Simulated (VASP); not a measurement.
System: rocksalt TlCl, space group Fm-3m, 2 atoms in the primitive cell.

```cif
data_structure
_symmetry_space_group_name_H-M 'Fm-3m'
_symmetry_Int_Tables_number 225
_cell_length_a 6.4391
_cell_length_b 6.4391
_cell_length_c 6.4391
_cell_angle_alpha 90.000
_cell_angle_beta 90.000
_cell_angle_gamma 90.000
_cell_volume 266.98
loop_
_atom_site_label
_atom_site_type_symbol
_atom_site_symmetry_multiplicity
_atom_site_Wyckoff_symbol
_atom_site_fract_x
_atom_site_fract_y
_atom_site_fract_z
_atom_site_occupancy
Tl1 Tl 4 a 0.00000 0.00000 0.00000 1
Cl1 Cl 4 b 0.50000 0.00000 0.00000 1
```

Computed with VASP: SCAN, VASP PAW PBE potentials, release 64 (Tl_d, Cl), no spin polarisation, no spin-orbit coupling, 7×7×7 k mesh, 520 eV cutoff.

What does the calculation give for the electronic structure? The path is Γ–X–W–K–Γ–L–U–W–L–K|U–X.

The material is gapped. The gap along this path is 2.70 eV and direct: both edges lie at L. The top valence level at L is a single band, not degenerate (spin aside). The top valence band spans 2.3 eV and the lowest conduction band 4.5 eV. The direct gaps are 7.57 eV at X, 5.68 eV at W and 9.03 eV at Γ.

The PAW data sets were made with another functional. Spin-orbit coupling is left out, which matters for Tl. The usual form of TlCl is CsCl-type.

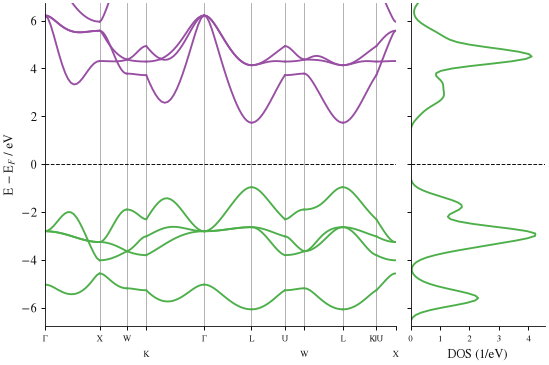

Band structure and density of states. Energies are counted from the Fermi level. The DOS curve is built from the levels of the k mesh with Gaussians 0.55 eV wide, which also blur the band edges; ripples of that width can come from the mesh.

Time and hardware: the SCAN band structure behind this (2 atoms in its input) took 3.4 min of wall time on one MPI rank of Intel Xeon 6975P-C (Granite Rapids). Launch command: `mpirun -np 1 vasp_std > vasp.out`. The host was shared, so the time is rough.
